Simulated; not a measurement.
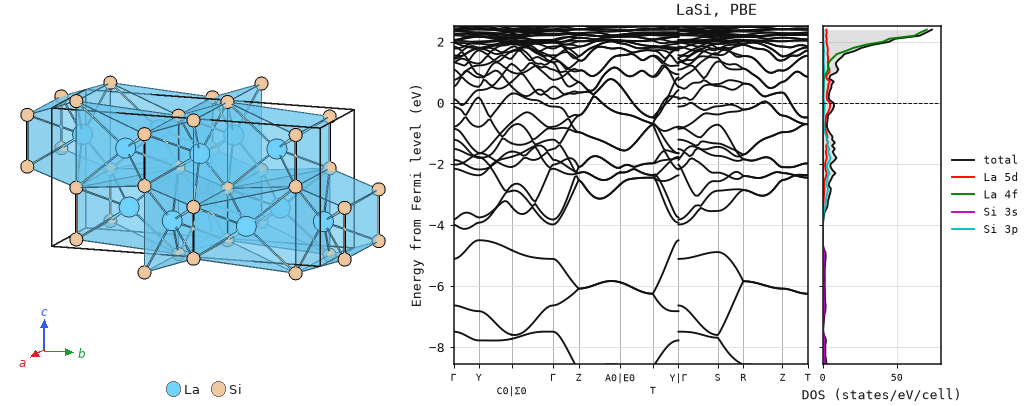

Band structure and density of states, beside the structure. Energies are counted from the Fermi level. The partial curves are projected on Löwdin-orthogonalised atomic shells.

System: LaSi, space group Cmcm, 8 atoms in the cell, LaSi type.

Level of theory: DFT PBE, scalar-relativistic, plane waves, PAW, no spin polarisation, 8×8×4 k mesh, 420 eV cutoff, Gaussian smearing of 0.05 eV.

Is there a gap at the Fermi level?

Answer. A metal: 4 bands cross the Fermi level along this path.

What carries the states at the Fermi level?

Answer. By projected weight, the states within 0.3 eV of the Fermi level are La 5d (70 %) and Si 3p (20 %).

Which levels at T lie nearest to the Fermi level?

Answer. At T the nearest levels lie 0.47 eV below and 0.86 eV above the Fermi level.

What is the density of states at the Fermi level?

Answer. The density of states at the Fermi level is about 6.1 per eV and cell (mean within 0.25 eV), or 0.77 per atom.

Cost: the PBE single point behind this (8 atoms in its input) took 67 s of wall time on 4 threads of Arm Neoverse V1, with a peak memory of 1.5 GiB. The host was shared, so the time is rough. The program was a development build.
